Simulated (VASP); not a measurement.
System: Cs.

```
Cs
1.0
     5.51926    0.00000    0.00000
     0.00000   10.05168    0.00000
     0.00000    0.00000    8.98807
Cs
4
Cartesian
  1.4389 8.9936 6.7411
  4.0804 1.0580 2.2470
  1.4389 6.0839 2.2470
  4.0804 3.9678 6.7411
```

Space group Pbcm; a cell that goes back to a database of computed crystals (as listed there, or changed since), not necessarily the ambient phase.

Level of theory: Kohn-Sham DFT of a periodic cell, PBE, VASP PAW PBE potentials, recommended (VASP 6.6.1).

Predict the valence pseudo-density and electron localisation function between the atoms.

Answer. Cs–Cs (5.52 Å): the density is about 0.01 e/Å³ at the midpoint; the ELF is about 0.15 at the midpoint; no localised pair shows between them.

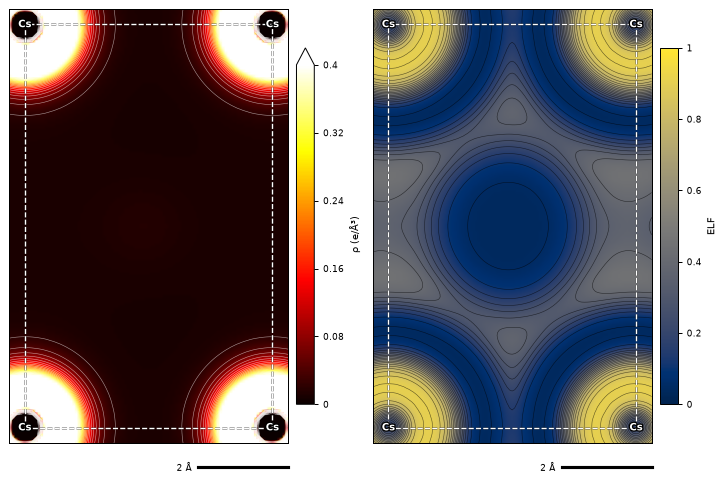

Computed valence pseudo-density and electron localisation function on the (010) plane of the conventional cell, in this order. 

In a PAW calculation such maps are meaningful between the atoms, not at the nuclei.

The PBE single point behind this (4 atoms in its input) took 1.9 min of wall time on one MPI rank of Intel Xeon 6975P-C (Granite Rapids). The command was `mpirun -np 1 vasp_std > vasp.out`. The host was shared, so the time is rough.
